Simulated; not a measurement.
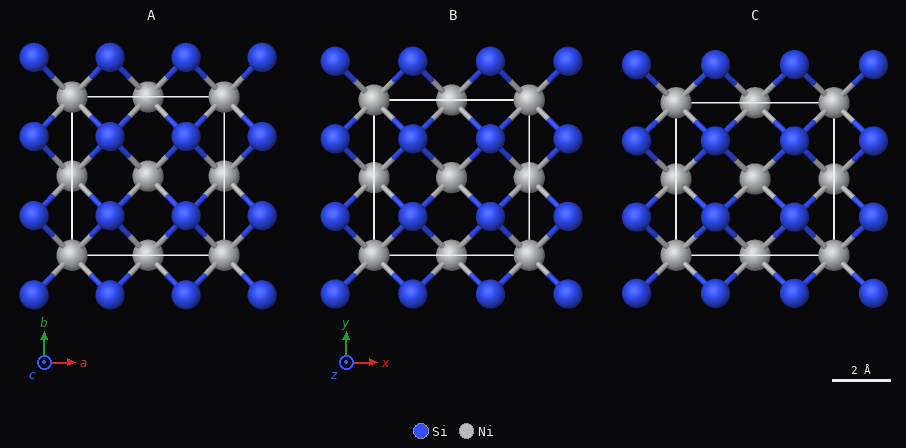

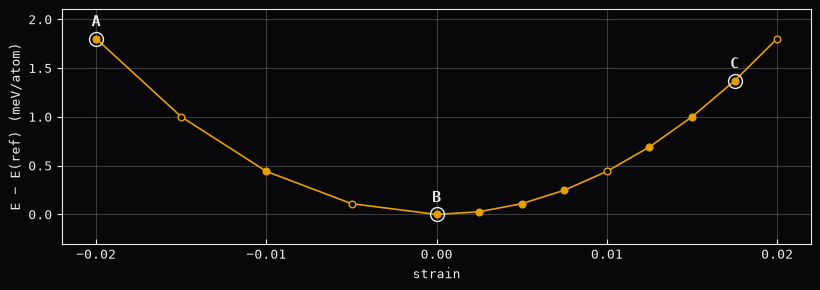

A scan of crystalline Si$_{2}$Ni (Fm-3m): the cell is strained along x and oppositely along y, with the atoms kept at their fractional coordinates. x, y and z are the Cartesian axes of the input. The lettered frames are marked on the plot. Hollow markers are points alike by symmetry, not computed again. Style: ball-and-stick. Shown: the conventional cell (4 times the calculation's cell), along the c axis. Lengths and directions refer to the drawn axes.

These are results of DFT PBEsol, scalar-relativistic, plane waves, PAW, not measurements. (plane-wave cutoff 420 eV; k-point mesh 16 × 16 × 16; occupations gaussian; smearing width 0.15 eV; no spin polarisation). Energies (free energies at the smearing named) are counted from the relaxed crystal.

Q: Read off the main features of the energy profile.

A: Of the computed points the lowest is at the strain 0.00, 0.00 meV/atom. The end points stand at 1.80 meV/atom (−0.02) and 1.80 meV/atom (0.02). The curvature at zero strain, (1/V) d²E/dε², is about 110 GPa; it is C₁₁ + C₂₂ − 2C₁₂ with clamped ions. The distortion takes the space group from Fm-3m to Fmmm. At the strain −0.02 the cell of the drawing goes a 5.391 → 5.284 Å, b 5.391 → 5.499 Å.

The computed points:

```csv
strain,E − E(ref) (meV/atom)
−0.0200,1.80
−0.0150,1.00
−0.0100,0.44
−0.0050,0.11
0.0000,0.00
0.0025,0.03
0.0050,0.11
0.0075,0.25
0.0100,0.44
0.0125,0.69
0.0150,1.00
0.0175,1.37
0.0200,1.80
```

Points that are alike by symmetry were computed once.

Run times: 9 of the runs behind this (PBEsol single point; inputs of 3 atoms) needed 5.3 to 32 s of wall time each (median 21 s), on one thread of Intel Xeon Platinum 8259CL (Skylake/Cascade Lake). Launch command: `dft run input.yaml --threads 1 --pin off --max-ram 2560MiB --backend cpu --events-out ev --progress --plain --runs-dir out`. The hosts were shared, and the program was a development build.
